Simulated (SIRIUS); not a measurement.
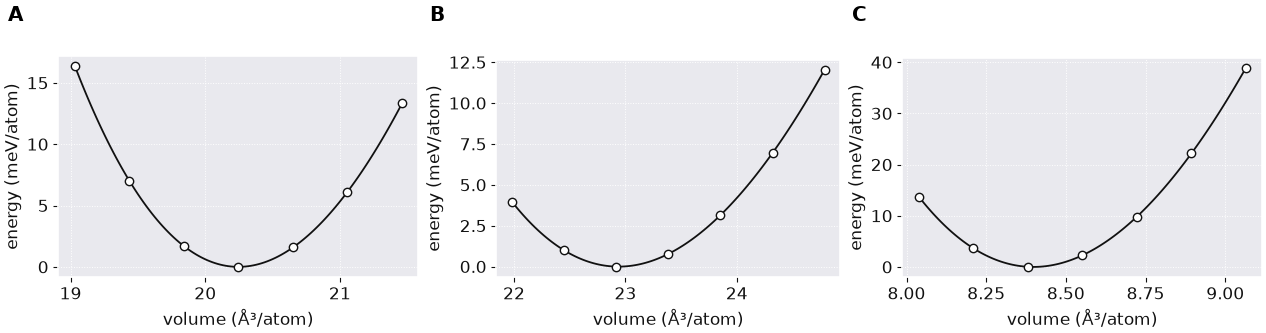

Each panel shows the energy against volume for one of these solids: MgSe, Fm-3m (No. 225); Na₂S, Fm-3m (No. 225); TiB₂, P6/mmm (No. 191).

How it was computed, with SIRIUS 7.10.0: plane-wave DFT, no spin polarisation; energies at scaled volumes of the given cell, shape and fractions fixed, counted from the fit's minimum, third-order Birch-Murnaghan fit. Level: PBEsol.

Q: Match the panels to the solids.

A: A is MgSe (energy from 0.01 meV/atom to 16.37 meV/atom, V0 20.25 Å³/atom, B0 64.7 GPa); B is Na₂S (energy from −0.03 meV/atom to 12.03 meV/atom, V0 22.94 Å³/atom, B0 29.6 GPa); C is TiB₂ (energy from 0.03 meV/atom to 38.90 meV/atom, V0 8.398 Å³/atom, B0 266 GPa).

For TiB₂, limits of the calculation: the atomic fractions, and in a volume scan the shape, are frozen while scaling, which makes layered, chain and framework solids too stiff.

Timing: 3 timed runs behind this (PBEsol equation of state; inputs of 2 to 3 atoms) took 5.8 to 6.6 min of wall time each, on one thread of Arm Neoverse V1 or Arm Neoverse V2. The hosts were shared, so the times are rough.
